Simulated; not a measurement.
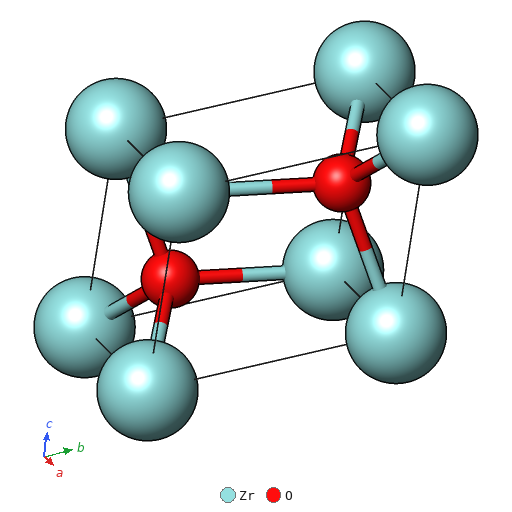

System: ZrO₂, space group Fm-3m (No. 225). The picture shows the cell.

The given structure:
```
CELL_PARAMETERS angstrom
0.00000 2.54507 2.54507
2.54507 0.00000 2.54507
2.54507 2.54507 0.00000
ATOMIC_POSITIONS crystal
Zr 0.00000 0.00000 0.00000
O 0.75000 0.75000 0.75000
O 0.25000 0.25000 0.25000
```

Method: Born effective charges by linear response at the zone centre, in units of the proton charge, Cartesian axes of the given cell; plane-wave DFT, no spin polarisation. Level: PBE.

- k mesh: 9×9×9
- occupations: fixed
- potentials: built-in PAW
- wave cutoff: 420 eV
- density cutoff: 1680 eV
- program settings: xc grid level 2, xc grid task field_response

Describe the result: the mean Born effective charge of each atom. The cases: Zr; O 1; O 2.

The largest in size is that of Zr, 5.75 e, and the charges add up to 0.00 e. The charges are isotropic.

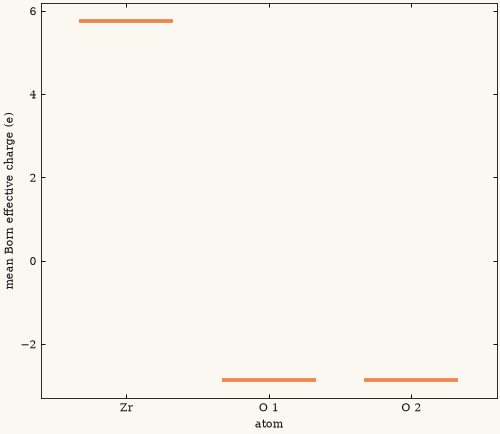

Cost: the run behind this (3 atoms in its input) took 7.2 s of wall time on 2 threads of Arm Neoverse V1, with a peak memory of 0.4 GiB. The host was shared, so the time is rough. The program was a development build.
